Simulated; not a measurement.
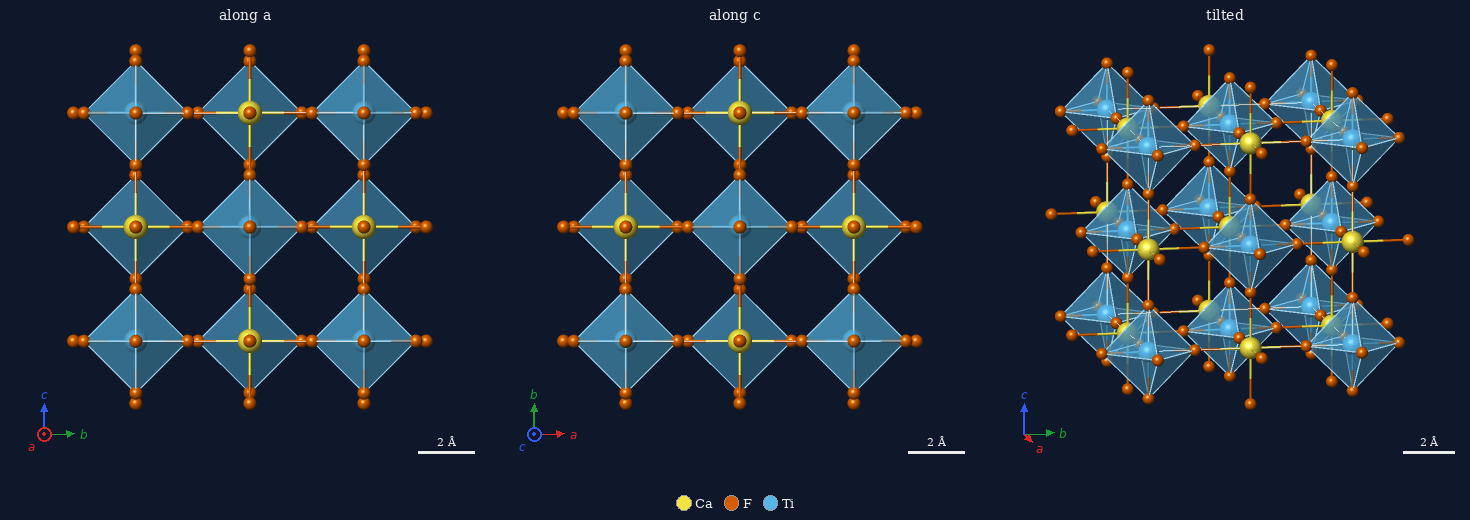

A polyhedral rendering, viewed along the a axis, along the c axis and slightly off an axis. Lines trace the edges of the drawn cell (a repeat of the simulation cell). A few atoms beyond the faces are included.

The composition is CaTiF6.

Q: What lies around Ca?

A: Each Ca has six F in an octahedral arrangement at about 2.2 Å.

Q: What are the neighbours of Ti?

A: Six F in an octahedral arrangement at about 1.9 Å.

Q: How do the bonded atoms link up through the crystal?

A: With all bonds counted the structure is a three-dimensional framework. Leaving out the bonds to Ca, what remains is separate TiF6 groups.

Q: Name the polyhedra and say how they connect.

A: The polyhedra are TiF6 octahedra; they share no atoms with one another.

The initial geometry was a structure listed in the Materials Project. Cell shown after relaxation with the program, DFT, PBEsol, plane waves, PAW.

Cost: the PBEsol relaxation behind this (8 atoms in its input) took 58 s of wall time on 4 threads of Arm Neoverse V1, with a peak memory of 0.57 GiB. The host was shared with other jobs. The program was a development build.
